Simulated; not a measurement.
Read the following structure.

```xyz
2
Lattice="3.4800 0.0000 0.0000 -1.7400 3.0138 0.0000 0.0000 0.0000 5.5900" Properties=species:S:1:pos:R:3 pbc="T T T"
Pb    0.0000    2.0092    1.3975
Pb    1.7400    1.0046    4.1925
```

**What does this file describe?**

The element is lead. The structure has P6_3/mmc (No. 194) symmetry and a primitive hexagonal lattice. The structure is of the kind named hexagonal close-packed (Mg type). The cell holds two atoms. About every Pb there are twelve Pb in an anticuboctahedral arrangement at 3.44 to 3.48 Å. The bonds build a three-dimensional framework.

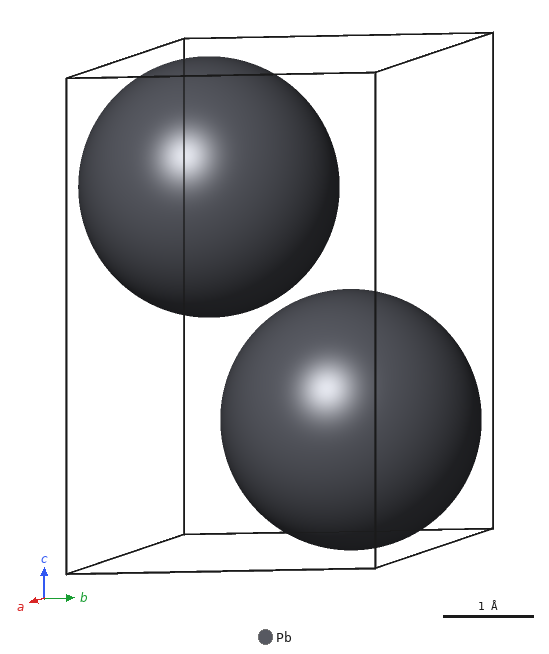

A space-filling rendering, viewed slightly off an axis. The wireframe shows the conventional unit cell.

It derives from a structure as deposited in the Crystallography Open Database. Earlier steps of the study may have refined or changed the cell and positions. A calculation with the program used it as input.

Timing: the run behind this (2 atoms in its input) took 37 s of wall time on one thread of Intel Xeon Platinum 8375C (Ice Lake), with a peak memory of 0.48 GiB. The host was shared, and the program was a development build.
